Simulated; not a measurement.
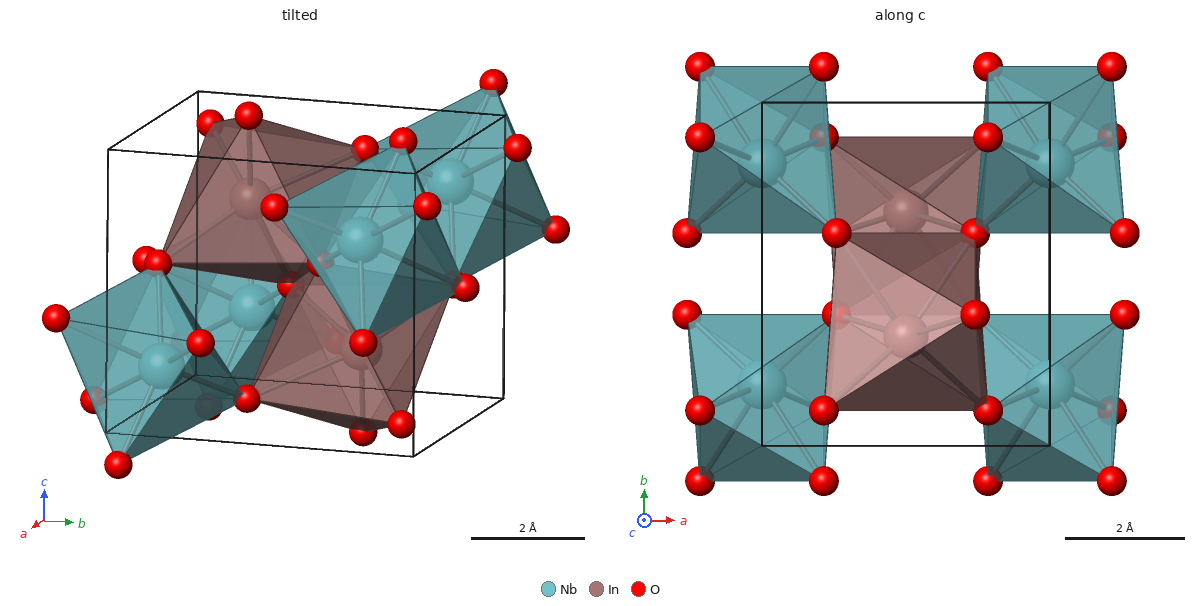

Drawn in the polyhedral manner and seen slightly off an axis and along the c axis. The conventional unit cell is drawn as a box. Some neighbours outside the box are added.

NbInO4, space group P2/c (No. 13), a = 4.858 Å, b = 5.797 Å, c = 5.153 Å, α = 90.00°, β = 91.02°, γ = 90.00°. It goes back to a structure listed in the Materials Project. Earlier steps of the study may have refined or changed the cell and positions. It went into a calculation with the program.

This one geometry was computed with an electronic-structure code (DFT, plane waves, PAW) at five levels of theory: HSE06, PBE0, PBE, PBE with spin-orbit coupling and r2SCAN. It was relaxed beforehand with r2SCAN.

> Which level gives the highest pressure at this volume, and what does that say about its equilibrium volume?

Highest: PBE (5.4 GPa) and PBE with spin-orbit coupling (5.4 GPa), which points to the largest equilibrium volume. Lowest, with the smallest volume: HSE06 (-2.4 GPa) and PBE0 (-2.4 GPa). Levels within 0.5 GPa of each other can't be told apart.

> How does the band gap change with the level of theory?

PBE with spin-orbit coupling: a gap of 3.27 eV, indirect; PBE: a gap of 3.29 eV, indirect; r2SCAN: a gap of 3.77 eV, indirect; HSE06: a gap of 4.81 eV, indirect; PBE0: a gap of 5.57 eV, indirect.

> Collect the results in a table.

| level | cutoff (eV) | k-mesh of the run's cell | gap (eV) | pressure (GPa) |
| --- | --- | --- | --- | --- |
| HSE06 | 420 | 4×4×4 | 4.81 | -2.4 |
| PBE0 | 420 | 4×4×4 | 5.57 | -2.4 |
| PBE | 420 | 6×4×6 | 3.29 | 5.4 |
| PBE with spin-orbit coupling | 420 | 6×4×6 | 3.27 | 5.4 |
| r2SCAN | 500 | 6×4×6 | 3.77 | 0.0 |

Gaps are taken on the k-mesh, the band path or extra points of each run.

Time and hardware: 5 timed runs behind this (inputs of 12 atoms) took 3.4 s to 1.7 min of wall time each (median 22 s), on one NVIDIA H100 GPU, with 2 threads of AMD EPYC 7R13 (Zen 3). Of these: r2SCAN single point, 3.4 s; PBE band structure, 13 s; HSE06 single point, 83 s; PBE0 single point, 1.7 min. The times give a sense of scale, and aren't a controlled comparison. The hosts were shared, and the program was a development build.
